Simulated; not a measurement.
Input of the run:

```
crystal:
  lattice:
    - [-2.33, 2.33, 5.56]
    - [2.33, -2.33, 5.56]
    - [2.33, 2.33, -5.56]
  atoms:
    - { symbol: Hg, position: [0.108, 0.108, 0.0] }
    - { symbol: Hg, position: [0.892, 0.892, 0.0] }
    - { symbol: Br, position: [0.358, 0.358, 0.0] }
    - { symbol: Br, position: [0.642, 0.642, 0.0] }
kpoints:
  mp_grid: { grid: [6, 6, 8] }
  band_path:
    path:
      - [0.0, 0.0, 0.0]
      - [0.0, 0.0, 0.5]
      - [0.25, 0.25, 0.25]
      - [0.0, 0.5, 0.0]
      - [0.0, 0.0, 0.0]
      - [0.5, 0.5, -0.5]
      - [0.2939038158, 0.7060961842, -0.2939038158]
      - [-0.2939038158, 0.2939038158, 0.2939038158]
      - [0.0, 0.0, 0.0]
    npoints: 8
scf:
  occupations: { method: fermi_dirac, width: 0.01 }
hamiltonian:
  xc: pbe
  pseudopotentials: { kind: paw }
output:
  forces: true
  stress: true
  eigenvalues: true
  efg: { contact_densities: true }
  populations: true
  bader: true
  dos: { projected: true, de: 0.2, e_range: [-14, 8] }
```

What will the band structure look like? The path is Γ–X–P–N–Γ–M–S–S0–Γ.

The bands leave a gap. The gap along this path is 1.48 eV and indirect, from the valence-band top between S0 and Γ to the conduction-band bottom between Γ and M; the smallest direct gap is 2.07 eV, between Γ and M. The top valence band spans 1.4 eV and the lowest conduction band 1.9 eV. The direct gaps are 2.72 eV at N, 2.29 eV at P and 3.25 eV at M.

The atoms aren't at rest in this cell (largest force 3.6 eV/Å), so the relaxed material can differ. Spin-orbit coupling is left out, which matters for Hg.

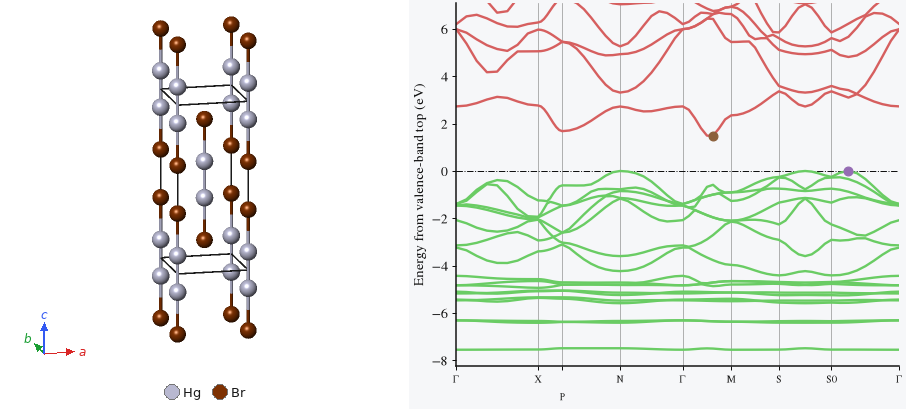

Band structure, beside the structure. Energies are counted from the top of the valence band. The path runs straight from each named point to the next.

Simulated data, not a measurement (program: the program).

Timing: the run behind this (4 atoms in its input) took 89 s of wall time on one thread (processor not recorded). The program was a development build.
